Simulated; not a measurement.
**Run report: Cu$_{2}$Au, geometry relaxation (part 1 of 2)**

System: Cu$_{2}$Au (6 atoms in the cell).
Method: DFT r2SCAN, scalar-relativistic, plane waves, PAW.

The structure derives from a Materials Project entry. The run did not end well. It belongs to a series of runs on one base structure; here: 2 of 6 Cu sites taken by Au, cell and atoms relaxed. Figures and captions count atoms from 1; the log counts them from 0 in places.

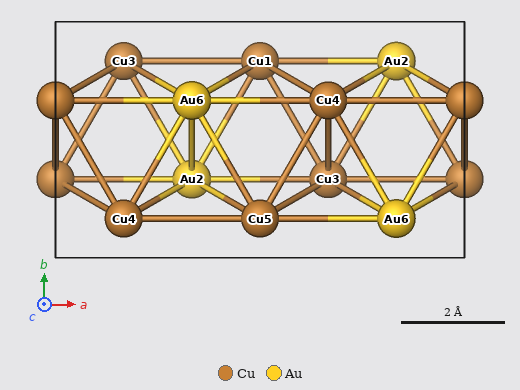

Figure 1. The starting structure (ball-and-stick view of the cell 2 times as large as that of the calculation, set on its symmetry axes, along the c axis; atoms are numbered from 1 in the order of the input). Near neighbours in the crystal (not all of them lie inside the picture): Cu has 5 Au at 2.65 to 2.67 Å and 7 Cu at 2.65 to 2.67 Å; Au has 2 Au at 2.67 Å and 10 Cu at 2.65 to 2.67 Å.

The input
```yaml
crystal:
  lattice:
    - [0.0, 0.0, 4.3725889394]
    - [3.9767355171, 2.2959693213, 0.0]
    - [-3.9767355171, 2.2959693213, 0.0]
  atoms:
    - { symbol: Cu, position: [0.25, 0.3333333333, 0.3333333333] }
    - { symbol: Au, position: [0.25, 0.6666666667, 0.0] }
    - { symbol: Cu, position: [0.25, 0.0, 0.6666666667] }
    - { symbol: Cu, position: [0.75, 0.3333333333, 1.0] }
    - { symbol: Cu, position: [0.75, 0.6666666667, 0.6666666667] }
    - { symbol: Au, position: [0.75, 0.0, 0.3333333333] }
basis:
  ecutwfc: 500
kpoints:
  mp_grid: { grid: [8, 12, 12] }
hamiltonian:
  xc: r2scan
scf:
  occupations: { method: gaussian, width: 0.1 }
output:
  forces: true
  stress: true
  eigenvalues: true
relax:
  adjacent_minimum: "off"
  f_tol: 0.015
  max_steps: 60
  cell: { stress_tol: 0.15 }
```

Machine: 1 thread of Intel Xeon (Granite Rapids), 32 GiB of memory available, shared host.

Launched with:
```bash
dft run input.yaml --threads 1 --pin off --max-ram 2560MiB --backend cpu --events-out ev --progress --plain --runs-dir out
```

What the program printed
```
Engine: dft, x86_64-unknown-linux-gnu
Pseudopotentials: kind: paw
Pseudopotential: Cu, paw, valence charge 19, recommended cutoff 500 eV (meta_gga), Cu.paw
Pseudopotential: Au, paw, valence charge 19, recommended cutoff 500 eV (meta_gga), Au.paw
Functional definition: r2SCAN
  parameter k0 = 0.174
  parameter k1 = 0.065
  parameter a1 = 4.9479
  exchange = r2scan_x(k0 = k0, k1 = k1, a1 = a1)
  correlation = r2scan_c
Crystal: 6 atoms, lattice volume = 79.848 Å³
Basis set: ecut = 500 eV, 2073 PW (Γ), exchange–correlation on 128×144×144 points (64 copies of the dense FFT grid, shifted against one another)
Bands: 69, of which v1, the nominal top of the filled ones, is band 57 counted from 1 (56 counted from 0)
Symmetry: 8 space group operations
Space group: Cmcm (ITA 63), of the structure as read, at distance tolerance 4.3e-5 Å
k-points: 215 of 1152
Non-local potential: Cu, projectors of the file, l = 0: 3, l = 1: 2, l = 2: 3, l = 3: 1
Non-local potential: Au, projectors of the file, l = 0: 3, l = 1: 2, l = 2: 2, l = 3: 1
PAW form: soft (Blöchl's): semilocal exchange-correlation on the pseudo side does not see the compensation charge
PAW frozen core: Cu, regenerated for the run's functional (the file was generated under x = pbe(κ = 0.804, μ = 0.2195149727645171), c = pbe(β = 0.06672455060314922))
PAW frozen core: Au, regenerated for the run's functional (the file was generated under x = pbe(κ = 0.804, μ = 0.2195149727645171), c = pbe(β = 0.06672455060314922))
PAW one-centre angular grid: Cu, 590 points (default); XC on 160 Gauss nodes
PAW one-centre angular grid: Au, 590 points (default); XC on 160 Gauss nodes
Initial density: superposition of atomic densities (neutral atoms: chi_scale 0, normalization atom), corrected by the library's trained network
Initial wavefunctions: pseudopotential atomic-orbital guess
Functional: x = r2scan, c = r2scan; τ floored in thin density (d = 2e-4 eV/Å³)
SCF iter   1: F=—  HF=-52852.048844 eV  |F-HF|=—  |Δ(HF+E_count)|=         —  Δρ=3.40e-2  dr2=5.27e-1  dr2_τ=1.75e-2  ethr=1.77e-3  ⟨swp⟩=5.2  Hψ=46661  notcnv=0  defer=442
preconditioner: auto → Kerker (q_TF=auto, 2.895 Å⁻¹)  [metal: Δε(μ)=0.006 eV  Ē_g=11.281 eV  σ=0.100 eV  W_gap=0.03  n_scr=28 (ndim 8)  ℏωp=33.8 eV  f_vac=0.000  D(μ)=1.50/eV (n_scr^D=8)]
SCF iter   2: F=—  HF=-52852.008401 eV  |F-HF|=—  |Δ(HF+E_count)|=   4.04e-2  Δρ=1.33e-2  dr2=8.60e-2  dr2_τ=6.34e-3  ethr=4.63e-4  ⟨swp⟩=2.0  Hψ=23538  notcnv=0  defer=1202
SCF iter   3: F=—  HF=-52851.972875 eV  |F-HF|=—  |Δ(HF+E_count)|=   3.55e-2  Δρ=9.24e-3  dr2=4.49e-2  dr2_τ=1.11e-3  ethr=7.54e-5  ⟨swp⟩=2.0  Hψ=27258  notcnv=0  defer=1202
SCF iter   4: F=—  HF=-52851.965094 eV  |F-HF|=—  |Δ(HF+E_count)|=   7.78e-3  Δρ=2.40e-3  dr2=3.71e-3  dr2_τ=1.33e-4  ethr=3.94e-5  ⟨swp⟩=1.0  Hψ=17210  notcnv=0  defer=1192
SCF iter   5: F=—  HF=-52851.965179 eV  |F-HF|=—  |Δ(HF+E_count)|=   8.44e-5  Δρ=8.35e-4  dr2=3.67e-4  dr2_τ=1.61e-5  ethr=3.25e-6  ⟨swp⟩=2.0  Hψ=19465  notcnv=0  defer=1192
SCF iter   6: F=—  HF=-52851.965514 eV  |F-HF|=—  |Δ(HF+E_count)|=   3.35e-4  Δρ=2.13e-4  dr2=3.46e-5  dr2_τ=3.03e-6  ethr=3.22e-7  ⟨swp⟩=2.0  Hψ=20743  notcnv=0  defer=1192
SCF iter   7: F=—  HF=-52851.965532 eV  |F-HF|=—  |Δ(HF+E_count)|=   1.80e-5  Δρ=8.52e-5  dr2=5.19e-6  dr2_τ=7.85e-8  ethr=3.03e-8  ⟨swp⟩=2.0  Hψ=24283  notcnv=0  defer=1192
SCF iter   8: F=—  HF=-52851.965537 eV  |F-HF|=—  |Δ(HF+E_count)|=   4.70e-6  Δρ=1.91e-5  dr2=3.00e-7  dr2_τ=1.11e-8  ethr=4.55e-9  ⟨swp⟩=2.0  Hψ=21440  notcnv=0  defer=1192
SCF iter   9: F=-52851.965537 eV  HF=-52851.965537 eV  |F-HF|=6.18e-9  |Δ(HF+E_count)|=   3.41e-7  Δρ=4.28e-6  dr2=1.71e-8  dr2_τ=8.18e-10  ethr=8.77e-11  ⟨swp⟩=9.3  Hψ=69914  notcnv=0
SCF 1 converged in 9 iterations: F = -52851.965537 eV  dr2 = 1.71e-8
  greatest PAW one-centre occupation: 1.003 electrons in one spin orbital (limit 2), on the Au atom at site 5 (counted from 0), in its partial waves of l = 0
relax step   1: F+E_penalty+E_count = -52851.96553687 eV  Δ(F+E_penalty+E_count) = +0.000e0 eV  max|allowed force component| = 1.084e0 eV/Å  Δτ_max = 0.0000 Å  P = +4.538 GPa  Ω = 79.848 Å³  (9 SCF iters, dr2 threshold 1.00e-7 eV, accepted)
Crystal: 6 atoms, lattice volume = 82.079 Å³
Basis set: ecut = 500 eV, 2127 PW (Γ), exchange–correlation on 128×144×144 points (64 copies of the dense FFT grid, shifted against one another)
Initial density: handed on by an earlier stage of this run
Initial wavefunctions: those handed on with the density
iter 1 solved again at ethr=6.52e-5 eV; its pass at ethr=3.10e-3 eV (dr2=7.43e-2 eV) is discarded
SCF iter   1: F=—  HF=-52851.186953 eV  |F-HF|=—  |Δ(HF+E_count)|=         —  Δρ=9.89e-3  dr2=7.53e-2  dr2_τ=2.06e0  ethr=6.52e-5  ⟨swp⟩=2.0  Hψ=69532  notcnv=0
preconditioner: auto → Kerker (q_TF=auto, 2.882 Å⁻¹)  [metal: Δε(μ)=0.013 eV  Ē_g=10.918 eV  σ=0.100 eV  W_gap=0.07  n_scr=28 (ndim 8)  ℏωp=33.3 eV  f_vac=0.000  D(μ)=1.48/eV (n_scr^D=8)]
SCF iter   2: F=—  HF=-52852.103604 eV  |F-HF|=—  |Δ(HF+E_count)|=   9.17e-1  Δρ=8.90e-3  dr2=7.55e-2  dr2_τ=1.97e-3  ethr=6.52e-5  ⟨swp⟩=2.0  Hψ=28867  notcnv=0
SCF iter   3: F=—  HF=-52852.093394 eV  |F-HF|=—  |Δ(HF+E_count)|=   1.02e-2  Δρ=5.15e-3  dr2=3.12e-2  dr2_τ=9.38e-4  ethr=6.52e-5  ⟨swp⟩=2.1  Hψ=21163  notcnv=0  defer=196
SCF iter   4: F=—  HF=-52852.089022 eV  |F-HF|=—  |Δ(HF+E_count)|=   4.37e-3  Δρ=4.16e-3  dr2=1.61e-2  dr2_τ=5.05e-4  ethr=2.73e-5  ⟨swp⟩=2.0  Hψ=20501  notcnv=0  defer=196
SCF iter   5: F=—  HF=-52852.086274 eV  |F-HF|=—  |Δ(HF+E_count)|=   2.75e-3  Δρ=6.00e-4  dr2=3.22e-4  dr2_τ=1.75e-5  ethr=1.41e-5  ⟨swp⟩=2.0  Hψ=20711  notcnv=0  defer=196
SCF iter   6: F=—  HF=-52852.086379 eV  |F-HF|=—  |Δ(HF+E_count)|=   1.05e-4  Δρ=3.14e-4  dr2=1.05e-4  dr2_τ=2.85e-6  ethr=2.82e-7  ⟨swp⟩=2.0  Hψ=20519  notcnv=0  defer=196
SCF iter   7: F=—  HF=-52852.086371 eV  |F-HF|=—  |Δ(HF+E_count)|=   7.63e-6  Δρ=9.24e-5  dr2=5.54e-6  dr2_τ=1.10e-7  ethr=9.22e-8  ⟨swp⟩=2.0  Hψ=20727  notcnv=0  defer=196
SCF iter   8: F=—  HF=-52852.086375 eV  |F-HF|=—  |Δ(HF+E_count)|=   3.59e-6  Δρ=8.61e-5  dr2=5.19e-6  dr2_τ=5.25e-8  ethr=4.86e-9  ⟨swp⟩=2.1  Hψ=20677  notcnv=0  defer=196
SCF iter   9: F=-52852.086374 eV  HF=-52852.086374 eV  |F-HF|=1.32e-7  |Δ(HF+E_count)|=   4.78e-7  Δρ=1.43e-5  dr2=2.26e-7  dr2_τ=1.15e-8  ethr=5.26e-10  ⟨swp⟩=7.4  Hψ=71502  notcnv=0
SCF 2 converged in 9 iterations: F = -52852.086374 eV  dr2 = 2.26e-7
relax step   2: F+E_penalty+E_count = -52852.08637430 eV  Δ(F+E_penalty+E_count) = -1.208e-1 eV  max|allowed force component| = 1.432e-1 eV/Å  Δτ_max = 0.0751 Å  P = -0.706 GPa  Ω = 82.079 Å³  energy of the carried Pulay correction = -1.320e-3 eV  (9 SCF iters, dr2 threshold 6.00e-7 eV, accepted)
Crystal: 6 atoms, lattice volume = 81.870 Å³
Basis set: ecut = 500 eV, 2135 PW (Γ), exchange–correlation on 128×144×144 points (64 copies of the dense FFT grid, shifted against one another)
iter 1 solved again at ethr=3.28e-6 eV; its pass at ethr=3.10e-3 eV (dr2=3.74e-3 eV) is discarded
SCF iter   1: F=—  HF=-52852.060498 eV  |F-HF|=—  |Δ(HF+E_count)|=         —  Δρ=1.74e-3  dr2=3.72e-3  dr2_τ=5.89e-2  ethr=3.28e-6  ⟨swp⟩=2.1  Hψ=59198  notcnv=0
preconditioner: auto → Kerker (q_TF=auto, 2.883 Å⁻¹)  [metal: Δε(μ)=0.004 eV  Ē_g=10.903 eV  σ=0.100 eV  W_gap=0.02  n_scr=28 (ndim 8)  ℏωp=33.3 eV  f_vac=0.000  D(μ)=1.54/eV (n_scr^D=8)]
SCF iter   2: F=—  HF=-52852.093888 eV  |F-HF|=—  |Δ(HF+E_count)|=   3.34e-2  Δρ=1.15e-3  dr2=1.31e-3  dr2_τ=3.99e-5  ethr=3.27e-6  ⟨swp⟩=2.0  Hψ=27665  notcnv=0
SCF iter   3: F=—  HF=-52852.093817 eV  |F-HF|=—  |Δ(HF+E_count)|=   7.13e-5  Δρ=8.80e-4  dr2=6.77e-4  dr2_τ=2.13e-5  ethr=1.15e-6  ⟨swp⟩=2.0  Hψ=19458  notcnv=0
SCF iter   4: F=—  HF=-52852.093737 eV  |F-HF|=—  |Δ(HF+E_count)|=   8.00e-5  Δρ=5.27e-4  dr2=2.05e-4  dr2_τ=1.34e-5  ethr=5.94e-7  ⟨swp⟩=2.0  Hψ=21641  notcnv=0
SCF iter   5: F=—  HF=-52852.093711 eV  |F-HF|=—  |Δ(HF+E_count)|=   2.61e-5  Δρ=1.24e-4  dr2=1.46e-5  dr2_τ=5.85e-7  ethr=1.80e-7  ⟨swp⟩=2.0  Hψ=21708  notcnv=0
SCF iter   6: F=—  HF=-52852.093713 eV  |F-HF|=—  |Δ(HF+E_count)|=   2.18e-6  Δρ=4.31e-5  dr2=2.77e-6  dr2_τ=6.78e-8  ethr=1.28e-8  ⟨swp⟩=2.4  Hψ=23342  notcnv=0
SCF iter   7: F=-52852.093714 eV  HF=-52852.093714 eV  |F-HF|=1.13e-8  |Δ(HF+E_count)|=   4.86e-7  Δρ=2.49e-5  dr2=3.27e-7  dr2_τ=2.88e-8  ethr=5.26e-10  ⟨swp⟩=3.5  Hψ=56522  notcnv=0
SCF 3 converged in 7 iterations: F = -52852.093714 eV  dr2 = 3.27e-7
relax step   3: F+E_penalty+E_count = -52852.09371363 eV  Δ(F+E_penalty+E_count) = -7.339e-3 eV  max|allowed force component| = 1.161e-1 eV/Å  Δτ_max = 0.0099 Å  P = -0.369 GPa  Ω = 81.870 Å³  energy of the carried Pulay correction = -1.198e-3 eV  (7 SCF iters, dr2 threshold 6.00e-7 eV, accepted)
Crystal: 6 atoms, lattice volume = 81.361 Å³
Basis set: ecut = 500 eV, 2091 PW (Γ), exchange–correlation on 128×144×144 points (64 copies of the dense FFT grid, shifted against one another)
iter 1 solved again at ethr=7.15e-5 eV; its pass at ethr=3.10e-3 eV (dr2=8.15e-2 eV) is discarded
SCF iter   1: F=—  HF=-52851.441117 eV  |F-HF|=—  |Δ(HF+E_count)|=         —  Δρ=7.67e-3  dr2=8.15e-2  dr2_τ=1.24e0  ethr=7.15e-5  ⟨swp⟩=2.0  Hψ=62253  notcnv=0
preconditioner: auto → Kerker (q_TF=auto, 2.886 Å⁻¹)  [metal: Δε(μ)=0.016 eV  Ē_g=10.943 eV  σ=0.100 eV  W_gap=0.09  n_scr=28 (ndim 8)  ℏωp=33.4 eV  f_vac=0.000  D(μ)=1.27/eV (n_scr^D=8)]
SCF iter   2: F=—  HF=-52852.114836 eV  |F-HF|=—  |Δ(HF+E_count)|=   6.74e-1  Δρ=4.40e-3  dr2=2.35e-2  dr2_τ=7.63e-4  ethr=7.15e-5  ⟨swp⟩=2.2  Hψ=29717  notcnv=0
SCF iter   3: F=—  HF=-52852.114177 eV  |F-HF|=—  |Δ(HF+E_count)|=   6.59e-4  Δρ=3.21e-3  dr2=9.85e-3  dr2_τ=4.04e-4  ethr=2.06e-5  ⟨swp⟩=2.1  Hψ=21059  notcnv=0
SCF iter   4: F=—  HF=-52852.114155 eV  |F-HF|=—  |Δ(HF+E_count)|=   2.17e-5  Δρ=3.36e-3  dr2=6.33e-3  dr2_τ=1.60e-4  ethr=8.64e-6  ⟨swp⟩=2.0  Hψ=21931  notcnv=0
SCF iter   5: F=—  HF=-52852.112637 eV  |F-HF|=—  |Δ(HF+E_count)|=   1.52e-3  Δρ=6.24e-4  dr2=4.20e-4  dr2_τ=1.20e-5  ethr=5.56e-6  ⟨swp⟩=2.0  Hψ=19670  notcnv=0
SCF iter   6: F=—  HF=-52852.112643 eV  |F-HF|=—  |Δ(HF+E_count)|=   6.09e-6  Δρ=2.21e-4  dr2=7.43e-5  dr2_τ=2.24e-6  ethr=3.68e-7  ⟨swp⟩=2.5  Hψ=25013  notcnv=0
SCF iter   7: F=—  HF=-52852.112655 eV  |F-HF|=—  |Δ(HF+E_count)|=   1.20e-5  Δρ=9.76e-5  dr2=5.21e-6  dr2_τ=5.91e-7  ethr=6.52e-8  ⟨swp⟩=2.0  Hψ=21864  notcnv=0
SCF iter   8: F=—  HF=-52852.112658 eV  |F-HF|=—  |Δ(HF+E_count)|=   3.25e-6  Δρ=5.14e-5  dr2=1.85e-6  dr2_τ=5.67e-8  ethr=4.57e-9  ⟨swp⟩=2.0  Hψ=21652  notcnv=0
SCF iter   9: F=-52852.112659 eV  HF=-52852.112659 eV  |F-HF|=8.85e-8  |Δ(HF+E_count)|=   6.79e-7  Δρ=2.26e-5  dr2=4.75e-7  dr2_τ=7.28e-9  ethr=5.26e-10  ⟨swp⟩=3.7  Hψ=56231  notcnv=0
SCF 4 converged in 9 iterations: F = -52852.112659 eV  dr2 = 4.75e-7
relax step   4: F+E_penalty+E_count = -52852.11265864 eV  Δ(F+E_penalty+E_count) = -1.895e-2 eV  max|allowed force component| = 1.811e-2 eV/Å  Δτ_max = 0.0514 Å  P = +0.371 GPa  Ω = 81.361 Å³  energy of the carried Pulay correction = -8.997e-4 eV  (9 SCF iters, dr2 threshold 6.00e-7 eV, accepted)
Crystal: 6 atoms, lattice volume = 81.770 Å³
Basis set: ecut = 500 eV, 2087 PW (Γ), exchange–correlation on 128×144×144 points (64 copies of the dense FFT grid, shifted against one another)
iter 1 solved again at ethr=1.26e-5 eV; its pass at ethr=3.10e-3 eV (dr2=1.43e-2 eV) is discarded
SCF iter   1: F=—  HF=-52851.876837 eV  |F-HF|=—  |Δ(HF+E_count)|=         —  Δρ=3.92e-3  dr2=1.44e-2  dr2_τ=3.87e-1  ethr=1.26e-5  ⟨swp⟩=2.0  Hψ=75016  notcnv=0
preconditioner: auto → Kerker (q_TF=auto, 2.884 Å⁻¹)  [metal: Δε(μ)=0.036 eV  Ē_g=10.903 eV  σ=0.100 eV  W_gap=0.20  n_scr=28 (ndim 8)  ℏωp=33.4 eV  f_vac=0.000  D(μ)=1.46/eV (n_scr^D=8)]
SCF iter   2: F=—  HF=-52852.115901 eV  |F-HF|=—  |Δ(HF+E_count)|=   2.39e-1  Δρ=2.88e-3  dr2=8.57e-3  dr2_τ=2.24e-4  ethr=1.26e-5  ⟨swp⟩=2.0  Hψ=29679  notcnv=0
SCF iter   3: F=—  HF=-52852.115059 eV  |F-HF|=—  |Δ(HF+E_count)|=   8.42e-4  Δρ=1.97e-3  dr2=3.69e-3  dr2_τ=1.24e-4  ethr=7.52e-6  ⟨swp⟩=2.1  Hψ=19222  notcnv=0
SCF iter   4: F=—  HF=-52852.115091 eV  |F-HF|=—  |Δ(HF+E_count)|=   3.17e-5  Δρ=2.01e-3  dr2=2.51e-3  dr2_τ=7.39e-5  ethr=3.24e-6  ⟨swp⟩=2.0  Hψ=21670  notcnv=0
SCF iter   5: F=—  HF=-52852.114589 eV  |F-HF|=—  |Δ(HF+E_count)|=   5.01e-4  Δρ=2.79e-4  dr2=7.83e-5  dr2_τ=2.52e-6  ethr=2.21e-6  ⟨swp⟩=2.0  Hψ=20077  notcnv=0
SCF iter   6: F=—  HF=-52852.114585 eV  |F-HF|=—  |Δ(HF+E_count)|=   4.32e-6  Δρ=1.04e-4  dr2=9.28e-6  dr2_τ=3.46e-7  ethr=6.87e-8  ⟨swp⟩=2.0  Hψ=21761  notcnv=0
SCF iter   7: F=—  HF=-52852.114588 eV  |F-HF|=—  |Δ(HF+E_count)|=   3.44e-6  Δρ=3.76e-5  dr2=1.20e-6  dr2_τ=2.45e-8  ethr=8.14e-9  ⟨swp⟩=2.0  Hψ=21929  notcnv=0
SCF iter   8: F=-52852.114589 eV  HF=-52852.114589 eV  |F-HF|=8.93e-8  |Δ(HF+E_count)|=   3.67e-7  Δρ=2.06e-5  dr2=2.66e-7  dr2_τ=7.94e-9  ethr=5.26e-10  ⟨swp⟩=5.5  Hψ=60598  notcnv=0
SCF 5 converged in 8 iterations: F = -52852.114589 eV  dr2 = 2.66e-7
relax step   5: F+E_penalty+E_count = -52852.11458866 eV  Δ(F+E_penalty+E_count) = -1.930e-3 eV  max|allowed force component| = 8.805e-2 eV/Å  Δτ_max = 0.0263 Å  P = -0.562 GPa  Ω = 81.770 Å³  energy of the carried Pulay correction = -1.140e-3 eV  (8 SCF iters, dr2 threshold 6.00e-7 eV, accepted)
Crystal: 6 atoms, lattice volume = 81.513 Å³
Basis set: ecut = 500 eV, 2075 PW (Γ), exchange–correlation on 128×144×144 points (64 copies of the dense FFT grid, shifted against one another)
iter 1 solved again at ethr=7.64e-6 eV; its pass at ethr=3.10e-3 eV (dr2=8.71e-3 eV) is discarded
SCF iter   1: F=—  HF=-52852.060799 eV  |F-HF|=—  |Δ(HF+E_count)|=         —  Δρ=2.52e-3  dr2=8.55e-3  dr2_τ=9.03e-2  ethr=7.64e-6  ⟨swp⟩=2.0  Hψ=63627  notcnv=0
preconditioner: auto → Kerker (q_TF=auto, 2.885 Å⁻¹)  [metal: Δε(μ)=0.020 eV  Ē_g=10.926 eV  σ=0.100 eV  W_gap=0.11  n_scr=28 (ndim 8)  ℏωp=33.4 eV  f_vac=0.000  D(μ)=1.55/eV (n_scr^D=8)]
SCF iter   2: F=—  HF=-52852.117986 eV  |F-HF|=—  |Δ(HF+E_count)|=   5.72e-2  Δρ=1.35e-3  dr2=1.71e-3  dr2_τ=7.91e-5  ethr=7.50e-6  ⟨swp⟩=2.0  Hψ=29512  notcnv=0
SCF iter   3: F=—  HF=-52852.118087 eV  |F-HF|=—  |Δ(HF+E_count)|=   1.01e-4  Δρ=1.06e-3  dr2=9.28e-4  dr2_τ=2.29e-5  ethr=1.50e-6  ⟨swp⟩=2.0  Hψ=19572  notcnv=0
SCF iter   4: F=—  HF=-52852.117987 eV  |F-HF|=—  |Δ(HF+E_count)|=   9.94e-5  Δρ=4.83e-4  dr2=3.27e-4  dr2_τ=1.27e-5  ethr=8.14e-7  ⟨swp⟩=2.0  Hψ=19804  notcnv=0
SCF iter   5: F=—  HF=-52852.117960 eV  |F-HF|=—  |Δ(HF+E_count)|=   2.77e-5  Δρ=1.61e-4  dr2=2.62e-5  dr2_τ=8.14e-7  ethr=2.87e-7  ⟨swp⟩=2.0  Hψ=21721  notcnv=0
SCF iter   6: F=—  HF=-52852.117963 eV  |F-HF|=—  |Δ(HF+E_count)|=   3.75e-6  Δρ=6.12e-5  dr2=5.97e-6  dr2_τ=1.78e-7  ethr=2.30e-8  ⟨swp⟩=2.3  Hψ=23179  notcnv=0
SCF iter   7: F=—  HF=-52852.117964 eV  |F-HF|=—  |Δ(HF+E_count)|=   9.84e-7  Δρ=4.23e-5  dr2=1.03e-6  dr2_τ=5.29e-8  ethr=5.24e-9  ⟨swp⟩=2.0  Hψ=21922  notcnv=0
SCF iter   8: F=-52852.117964 eV  HF=-52852.117964 eV  |F-HF|=1.10e-9  |Δ(HF+E_count)|=   1.36e-7  Δρ=1.42e-5  dr2=1.59e-7  dr2_τ=3.88e-9  ethr=5.26e-10  ⟨swp⟩=5.3  Hψ=60340  notcnv=0
SCF 6 converged in 8 iterations: F = -52852.117964 eV  dr2 = 1.59e-7
relax step   6: F+E_penalty+E_count = -52852.11796448 eV  Δ(F+E_penalty+E_count) = -3.376e-3 eV  max|allowed force component| = 1.255e-2 eV/Å  Δτ_max = 0.0161 Å  P = -0.128 GPa  Ω = 81.513 Å³  energy of the carried Pulay correction = -9.890e-4 eV  (8 SCF iters, dr2 threshold 6.00e-7 eV, accepted)
Crystal: 6 atoms, lattice volume = 81.415 Å³
iter 1 solved again at ethr=5.68e-7 eV; its pass at ethr=3.10e-3 eV (dr2=6.47e-4 eV) is discarded
```

The r2SCAN cell relaxation behind this (6 atoms in its input) was stopped at its time limit after 9.2 min of wall time on one thread of Intel Xeon 6975P-C (Granite Rapids). The machine was shared, and the program was a development build.
